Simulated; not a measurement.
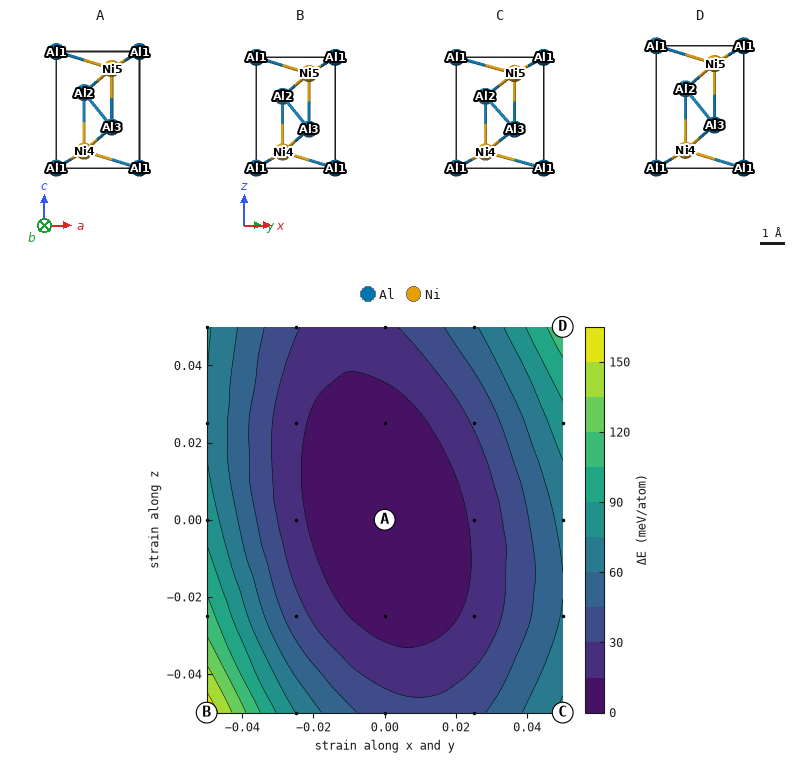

A crystal of Al₃Ni₂ (P-3m1): the cell is strained equally along x and y and separately along z, with the atoms kept at their fractional coordinates. x, y and z are the Cartesian axes of the input. The map is interpolated between the computed points (dots). The lettered frames are marked on it. A ball-and-stick model of the cell of the calculation, seen along the b axis.

Method: DFT PBEsol, scalar-relativistic, plane waves, PAW. (plane-wave cutoff 420 eV; k-point mesh 12 × 12 × 10; occupations gaussian; smearing width 0.15 eV; no spin polarisation). Energies (free energies at the smearing named) are counted from the relaxed crystal.

**What does the map show?**

In pairs of (strain along x and y; strain along z): the lowest computed point lies at (0.000, 0.000) (0.0 meV/atom), the highest at (−0.050, −0.050) (161.4 meV/atom). The valley is tilted: raising the in-plane strain is made harder by raising the strain along z (cross term 0.31 of the geometric mean of the two curvatures). Over the ranges scanned the energy rises more along the first axis, the in-plane strain. The pressure runs from −15.3 GPa at (0.050, 0.050) to 30.7 GPa at (−0.050, −0.050). The frames lie at A (0.000, 0.000): 0.0 meV/atom, B (−0.050, −0.050): 161.4 meV/atom, C (0.050, −0.050): 78.1 meV/atom, D (0.050, 0.050): 115.7 meV/atom.

Limits of the set-up: an element that often carries a moment was run without spin polarisation.

Run times: 25 of the runs behind this (PBEsol single point; inputs of 5 atoms) took 6.4 to 22 s of wall time each (median 8.2 s), on 1 to 2 threads of Arm Neoverse V2 or Intel Xeon Platinum 8375C (Ice Lake). Launch command of the longest: `dft run input.yaml --threads 1 --pin off --max-ram 2560MiB --backend cpu --events-out ev --progress --plain --runs-dir out`. The hosts were shared, and the program was a development build.
